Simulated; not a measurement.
# Run report: TaRu, geometry relaxation (part 2 of 2)

The same run, continued: TaRu (slab, 8 atoms in the cell); DFT PBEsol, scalar-relativistic, plane waves, PAW, no spin polarisation; cutoff 420 eV, 9×7×1 k-mesh, Gaussian smearing of 0.1 eV. The structure derives from an entry of the Crystallography Open Database. The input holds or restrains some coordinates. It belongs to a series of runs on one base structure; here: clean slab, lower half held.

Geometry of the input (Å; fractional positions):
```
3.1398  0.0000  0.0000
0.0000  4.4404  0.0000
0.0000  0.0000  23.6605
Ta 0.5000  0.0000  0.3592
Ru 0.0000  0.5000  0.3592
Ta 0.5000  0.5000  0.4531
Ru 0.0000  0.0000  0.4531
Ta 0.5000  0.0000  0.5469
Ru 0.0000  0.5000  0.5469
Ta 0.5000  0.5000  0.6408
Ru 0.0000  0.0000  0.6408
```

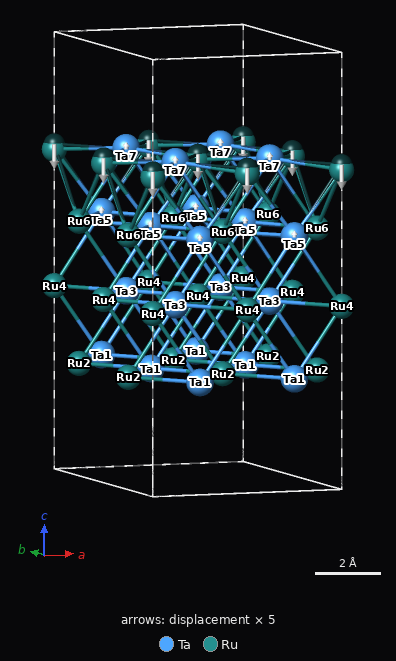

*Start (faint) and end (solid) with the displacements as white arrows, magnified 5 times (ball-and-stick view of the 2 × 2 repeat of the cell, with the vacuum cut short, seen slightly off an axis).*

Ru8 moves most: 0.16 Å. Largest moves by element: Ru 0.16 Å, Ta 0.05 Å. The cell doesn't change. Among the contacts that change: Ta5–Ru8 2.719 → 2.555 Å, Ru6–Ru8 3.140 → 3.015 Å, Ru4–Ta5 2.719 → 2.755 Å, Ru6–Ta7 2.719 → 2.742 Å. Among the angles that change: Ru8–Ta7–Ru8 180.0° → 171.3°, Ru6–Ta7–Ru8 109.5° → 105.5°, Ru6–Ta7–Ru8 70.5° → 66.9°. Over 4 geometry steps the energy falls by 25.8 meV per atom. Largest force component left free by the constraints: 1.8 eV/Å at the start, 0.0091 eV/Å at the end. (Atoms are counted from 1 in the order of the input.)

```
WARN: The output density's exchange-correlation potential varies sharply where the density is thin. Do not read a vacuum level from v_tot or v_xc, or from such a field of the output density. On a cell that repeats whose density bears no net charge and no dipole along the vacuum's axis use v_es (v_loc + v_h of the components); under efield.dipole_correction with no amplitude use v_es + v_field, which holds any external_charges[].barrier, or the levels of the report's work_function block, which leave it out; under a non-zero efield.amplitude the vacuum is tilted and has no level; on a cell that repeats and bears such a dipole with no correction it is tilted too, and efield.dipole_correction with no amplitude gives each side of its ramp a level where efield: is served; in a cell that repeats whose density bears a net charge (total_charge, or a fill off its count) it is curved and has none; of a slab under crystal.periodic whose density bears no net charge use v_es, which has a level on each side, short of where the two are joined; of another it falls or rises all the way out and has none; of a slab beside external_charges read slab_vacuum_level instead, which it has where they leave it neutral. The grid or the basis barely resolves most such structure, and the values can differ between equally converged runs; as a rule a tighter scf.convergence.dr2_threshold does not remove it. Where the density itself ripples (under the LDA too) a higher basis.ecutwfc lessens it. The files hold the spikes' plane waves up to the density's cutoff. Files: v_tot_of_output_density and the like, and their columns of v_z.tsv (output.write_potential); v_xc_of_output_density and the like, and their columns of v_comp_z.tsv (output.write_potential_components). Measured: with its Gaussian average of σ = 0.25 Å subtracted twice, the exchange-correlation potential is over 0.1 eV at 1 of the grid points where the equally averaged density (valence and model cores) is under 1e-3 e/Å³, and 0.104 eV at the most among them, at an averaged density of 5.8e-9 e/Å³. The input density's (outcome.potential() and, of a run that writes arrays, v_tot and v_xc) is over 0.1 eV, so measured, at 29 points of its own thin density, 0.124 eV at the most. See output.write_potential in the manual, Limitations
SCF converged after 6 iterations
Free energy (F): -62490.155865 eV
Harris-Foulkes:  -62490.155865 eV  (|F-HF|=2.56e-8)
Internal energy: -62490.122518 eV  (E = F + TS)
E sigma→0 (E₀):  -62490.139191 eV
Entropy (-TS):   -0.033346 eV (-4.168 meV/atom)
Fermi energy:    5.325057 eV
Dipole field:    D = 0.013088 V/Å  (p = 0.023860 e·Å, saw-weighted, corrected)
Work function:   Φ+ = 4.5743 eV   Φ− = 4.8840 eV
Levels:          The Fermi level and band energies are counted from a zero that moves with the ramp; work functions are not
--- Per-component energies (eV) ---
  E_band       = -2548.717552
  E_kinetic    = 3513.300435
  E_local      = -146283.300217  (includes V_loc(G=0)·N_el)
  E_nonlocal   = 1449.548297
  E_hartree    = 70942.580357
  E_xc         = -1620.224128
  E_vxc        = -1762.467999  (∫ρ·V_xc dr)
  E_paw        = -46688.043847  (= ΣΔE_a)
  E_vpaw       = -1350.987171  (= ΣTr[D̂ρ^β])
  E_aug_tail   = -0.000264  (compensation charges beyond the density's cutoff)
  E_efield     = 0.000156  (sawtooth field / dipole correction)
  E_vefield    = 0.014596  (∫n·V_field dr)
  E_ewald      = 56194.148923
  E_core_change = 1.867770  (= ΣΔE_core)
  E_smearing   = -0.033346  (= −TS)
  E_closure    = 0.000000  (closes the sum)
  Σ components = -62490.155865   (vs F -62490.155865, Δ=0.00e0)
--- Forces (eV/Å), atoms counted from 1 ---
  atom   1  Ta     0.00000000     0.00000000    -0.37464796
  atom   2  Ru     0.00000000     0.00000000     1.73786330
  atom   3  Ta     0.00000000     0.00000000    -1.32224374
  atom   4  Ru     0.00000000     0.00000000    -0.04484799
  atom   5  Ta     0.00000000     0.00000000     0.00064004
  atom   6  Ru     0.00000000     0.00000000     0.00909158
  atom   7  Ta     0.00000000     0.00000000    -0.00635106
  atom   8  Ru     0.00000000     0.00000000     0.00050962
  max |Σ_I F_I| component: 1.38e-5 eV/Å
--- Band table (eV; the first three rows and the last of 20) ---
  k-point 0: bands = ["-67.8080", "-67.7853", "-67.2338", "-67.1004", "-63.2868", "-63.2189", "-63.1623", "-63.0904", "-37.8884", "-37.8618", "-37.8465", "-37.8301", "-37.8245", "-37.7963", "-37.3131", "-37.2665", "-37.2548", "-37.2375", "-37.0901", "-37.0599", "-29.9277", "-29.8347", "-29.7659", "-29.7000", "-29.6680", "-29.5960", "-29.5453", "-29.5314", "-29.5179", "-29.4741", "-29.4602", "-29.4309", "-3.0710", "-1.6650", "-0.7886", "-0.5492", "-0.4850", "-0.4235", "-0.3307", "0.4440", "0.6403", "0.9267", "1.3268", "1.6397", "1.9224", "2.7430", "2.7971", "2.8998", "2.9624", "3.0042", "3.2514", "3.4076", "3.4940", "4.2369", "4.6152", "4.6620", "5.4585", "5.7673", "5.9490", "6.1499", "6.2093", "6.4527", "6.4657", "6.5437", "6.6099", "6.8133", "6.9428", "7.0511", "7.8340", "7.8834"]
  k-point 1: bands = ["-67.8077", "-67.7853", "-67.2336", "-67.1002", "-63.2870", "-63.2191", "-63.1627", "-63.0908", "-37.8840", "-37.8635", "-37.8453", "-37.8305", "-37.8189", "-37.7974", "-37.3095", "-37.2661", "-37.2545", "-37.2335", "-37.0897", "-37.0598", "-29.9320", "-29.8439", "-29.7542", "-29.7443", "-29.6484", "-29.6070", "-29.5605", "-29.5194", "-29.5165", "-29.4757", "-29.4624", "-29.4329", "-2.8428", "-1.4511", "-0.6428", "-0.3846", "-0.3339", "-0.2916", "-0.1909", "0.5576", "0.7296", "1.0139", "1.5267", "1.7064", "2.1120", "2.6697", "2.8192", "2.8788", "3.0670", "3.1855", "3.2910", "3.3539", "3.3752", "4.2183", "4.2658", "4.5080", "5.2639", "5.5110", "5.5841", "5.7278", "5.9343", "6.0948", "6.3027", "6.5601", "6.6741", "6.9047", "6.9279", "6.9622", "7.7529", "7.8403"]
  k-point 2: bands = ["-67.8069", "-67.7854", "-67.2333", "-67.0998", "-63.2876", "-63.2195", "-63.1634", "-63.0917", "-37.8748", "-37.8647", "-37.8421", "-37.8319", "-37.8085", "-37.7994", "-37.3014", "-37.2654", "-37.2539", "-37.2247", "-37.0888", "-37.0595", "-29.9430", "-29.8638", "-29.7842", "-29.7299", "-29.6941", "-29.6065", "-29.5644", "-29.5227", "-29.5062", "-29.4794", "-29.4672", "-29.4375", "-2.2064", "-0.8703", "-0.4092", "-0.0669", "0.1050", "0.1629", "0.2274", "0.7615", "0.9625", "1.3286", "1.8934", "2.1059", "2.3964", "2.6002", "2.6546", "2.8158", "3.0436", "3.2803", "3.3336", "3.5382", "3.6046", "3.6119", "3.9601", "4.1730", "4.7245", "4.8619", "4.9514", "5.0818", "5.6194", "5.7404", "5.9946", "6.1097", "6.3295", "6.5940", "6.8377", "6.8465", "7.0694", "7.1211"]
  k-point 19: bands = ["-67.7980", "-67.7771", "-67.2241", "-67.0915", "-63.2740", "-63.2056", "-63.1495", "-63.0786", "-37.9698", "-37.9678", "-37.8732", "-37.8648", "-37.7914", "-37.7852", "-37.3999", "-37.2936", "-37.2415", "-37.2189", "-37.2166", "-37.0471", "-29.9100", "-29.8280", "-29.8162", "-29.7683", "-29.7524", "-29.7268", "-29.7221", "-29.6922", "-29.6564", "-29.5924", "-29.5174", "-29.4966", "-0.6202", "-0.5756", "-0.3195", "-0.2212", "0.3448", "0.5160", "0.7732", "0.8697", "1.4009", "1.4797", "1.4961", "1.5408", "1.9513", "2.0595", "2.1131", "2.1499", "3.2228", "3.3928", "3.6634", "3.7356", "4.5886", "4.8264", "5.1865", "5.3678", "5.6247", "5.7466", "5.8194", "5.9765", "6.3496", "6.4279", "6.5168", "6.7384", "6.8949", "7.0116", "7.1852", "7.3352", "8.1699", "8.2055"]
--- Relaxed structure (5 steps of the walk, 5 accepted, 0 SCFs on fresh bases) ---
  F+E_penalty+E_count = -62490.15586456 eV   max|allowed force component| = 9.092e-3 eV/Å
  atoms:
    - { symbol: Ta, position: [0.5, 0.0, 0.3592479895] }
    - { symbol: Ru, position: [0.0, 0.5, 0.3592479895] }
    - { symbol: Ta, position: [0.5, 0.5, 0.45308266320000007] }
    - { symbol: Ru, position: [0.0, 0.0, 0.45308266320000007] }
    - { symbol: Ta, position: [0.5, 0.0, 0.5487620412485777] }
    - { symbol: Ru, position: [0.0, 0.5, 0.5477302506838597] }
    - { symbol: Ta, position: [0.5, 0.5, 0.6427339294906089] }
    - { symbol: Ru, position: [0.0, 0.0, 0.6339471826012403] }
```

### Trajectory as extended XYZ (Å, eV, eV/Å), 5 frames, from step=1 to step=5
```
8
Lattice="3.1398 0.0000 0.0000 0.0000 4.4404 0.0000 0.0000 0.0000 23.6605" Properties=species:S:1:pos:R:3:forces:R:3 step=1 energy=-62489.94934
Ta    1.5699    0.0000    8.5000    0.0000   0.0000  -0.4057
Ru    0.0000    2.2202    8.5000    0.0000   0.0000   1.7873
Ta    1.5699    2.2202   10.7202    0.0000   0.0000  -1.3616
Ru    0.0000    0.0000   10.7202    0.0000   0.0000  -0.3451
Ta    1.5699    0.0000   12.9404    0.0000   0.0000   1.3615
Ru    0.0000    2.2202   12.9404    0.0000   0.0000   0.3451
Ta    1.5699    2.2202   15.1605    0.0000   0.0000   0.4059
Ru    0.0000    0.0000   15.1605    0.0000   0.0000  -1.7874
8
Lattice="3.1398 0.0000 0.0000 0.0000 4.4404 0.0000 0.0000 0.0000 23.6605" Properties=species:S:1:pos:R:3:forces:R:3 step=2 energy=-62490.12054
Ta    1.5699    0.0000    8.5000    0.0000   0.0000  -0.3647
Ru    0.0000    2.2202    8.5000    0.0000   0.0000   1.7440
Ta    1.5699    2.2202   10.7202    0.0000   0.0000  -1.1849
Ru    0.0000    0.0000   10.7202    0.0000   0.0000   0.1222
Ta    1.5699    0.0000   13.0215    0.0000   0.0000  -0.8765
Ru    0.0000    2.2202   12.9889    0.0000   0.0000  -0.3777
Ta    1.5699    2.2202   15.2122    0.0000   0.0000   0.0795
Ru    0.0000    0.0000   14.9657    0.0000   0.0000   0.8576
8
Lattice="3.1398 0.0000 0.0000 0.0000 4.4404 0.0000 0.0000 0.0000 23.6605" Properties=species:S:1:pos:R:3:forces:R:3 step=3 energy=-62490.15525
Ta    1.5699    0.0000    8.5000    0.0000   0.0000  -0.3780
Ru    0.0000    2.2202    8.5000    0.0000   0.0000   1.7317
Ta    1.5699    2.2202   10.7202    0.0000   0.0000  -1.3672
Ru    0.0000    0.0000   10.7202    0.0000   0.0000  -0.0830
Ta    1.5699    0.0000   12.9752    0.0000   0.0000   0.0251
Ru    0.0000    2.2202   12.9541    0.0000   0.0000   0.0310
Ta    1.5699    2.2202   15.2034    0.0000   0.0000  -0.0305
Ru    0.0000    0.0000   14.9869    0.0000   0.0000   0.0712
8
Lattice="3.1398 0.0000 0.0000 0.0000 4.4404 0.0000 0.0000 0.0000 23.6605" Properties=species:S:1:pos:R:3:forces:R:3 step=4 energy=-62490.15575
Ta    1.5699    0.0000    8.5000    0.0000   0.0000  -0.3735
Ru    0.0000    2.2202    8.5000    0.0000   0.0000   1.7414
Ta    1.5699    2.2202   10.7202    0.0000   0.0000  -1.3025
Ru    0.0000    0.0000   10.7202    0.0000   0.0000  -0.0285
Ta    1.5699    0.0000   12.9883    0.0000   0.0000  -0.0138
Ru    0.0000    2.2202   12.9617    0.0000   0.0000  -0.0008
Ta    1.5699    2.2202   15.2083    0.0000   0.0000   0.0117
Ru    0.0000    0.0000   15.0055    0.0000   0.0000  -0.0341
8
Lattice="3.1398 0.0000 0.0000 0.0000 4.4404 0.0000 0.0000 0.0000 23.6605" Properties=species:S:1:pos:R:3:forces:R:3 step=5 energy=-62490.15587
Ta    1.5699    0.0000    8.5000    0.0000   0.0000  -0.3746
Ru    0.0000    2.2202    8.5000    0.0000   0.0000   1.7379
Ta    1.5699    2.2202   10.7202    0.0000   0.0000  -1.3222
Ru    0.0000    0.0000   10.7202    0.0000   0.0000  -0.0448
Ta    1.5699    0.0000   12.9840    0.0000   0.0000   0.0006
Ru    0.0000    2.2202   12.9596    0.0000   0.0000   0.0091
Ta    1.5699    2.2202   15.2074    0.0000   0.0000  -0.0064
Ru    0.0000    0.0000   14.9995    0.0000   0.0000   0.0005
```

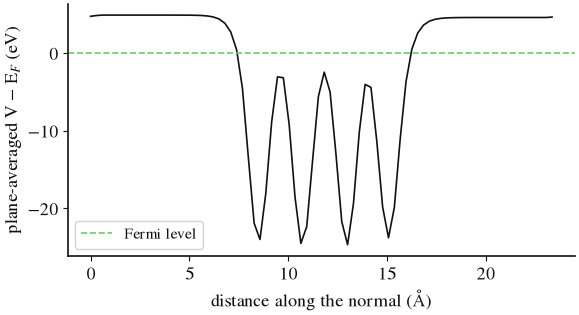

*Plane average of the electrostatic potential energy of an electron across the cell, from the Fermi level.*

The vacuum level lies 4.57 eV above the Fermi level on the upper side and 4.88 eV on the lower.

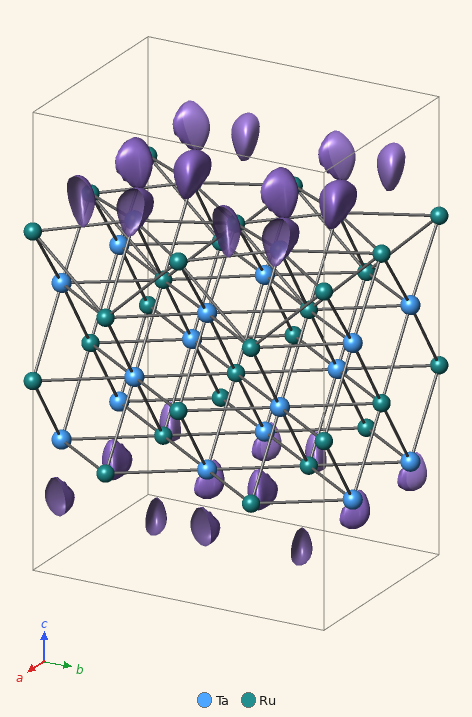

*Isosurface of the electron localisation function at 0.55 (purple), seen at an oblique angle. Only the valence region is drawn (cores and ρ < 0.01 e/Å³ removed). Sticks mark near contacts.*

Values along some short contacts: Ta–Ru (2.55 Å): the ELF is about 0.35 at the midpoint; no localised pair between them. Ru–Ru (3.02 Å): the ELF is about 0.30 at the midpoint; no localised pair between them. The plotted fields are those of the smooth pseudo-waves, so they aren't physical inside the PAW spheres.

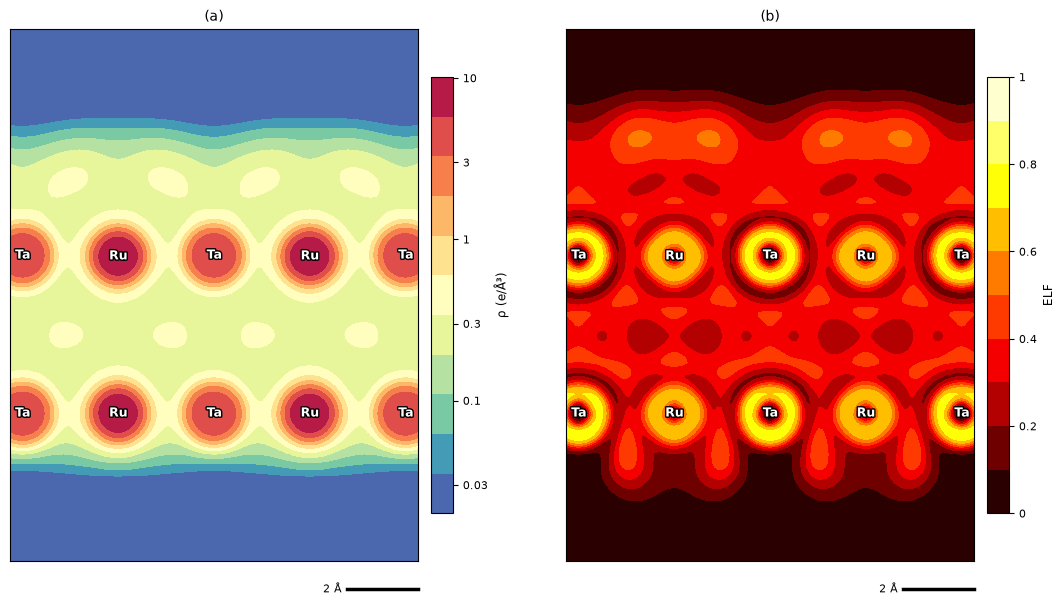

*(a) valence electron density; (b) ELF on the (110) plane of the calculation cell, a cut from vacuum to vacuum.*

Atoms in the plane: Ta and Ru. Ta–Ru (2.72 Å): ρ is about 0.38 e/Å³ halfway; the ELF is about 0.30 at the midpoint; no localised pair between them. The density dies away to nearly zero in the vacuum. The strong features right at Ta and Ru lie inside the PAW spheres (semicore, d or f shells) and say nothing about bonding.

### Summary

| quantity | value |
| --- | --- |
| outcome | converged under the restraints of the input |
| electrons treated | 116 |
| free energy | −62490.1559 eV |
| work function, top face | 4.57 eV |
| work function, bottom face | 4.88 eV |
| Fermi energy | 5.325 eV |
| gap on the k-point mesh | none (metallic) |
| final volume | 329.87 Å³ |
| work function (upper face) | 4.57 eV |
| largest force (length of the vector) at the end, held atoms and coordinates included | 1.738 eV/Å |
| hardware | 2 threads of Arm Neoverse V2, 24 GiB of memory available, shared host |
| wall time | 2.2 min (CPU time 4.4 min) |
| peak memory | 0.77 GiB |

Warnings of the run: the exchange-correlation potential is rough where the density is thin. Spin–orbit coupling is left out, which matters for Ta.
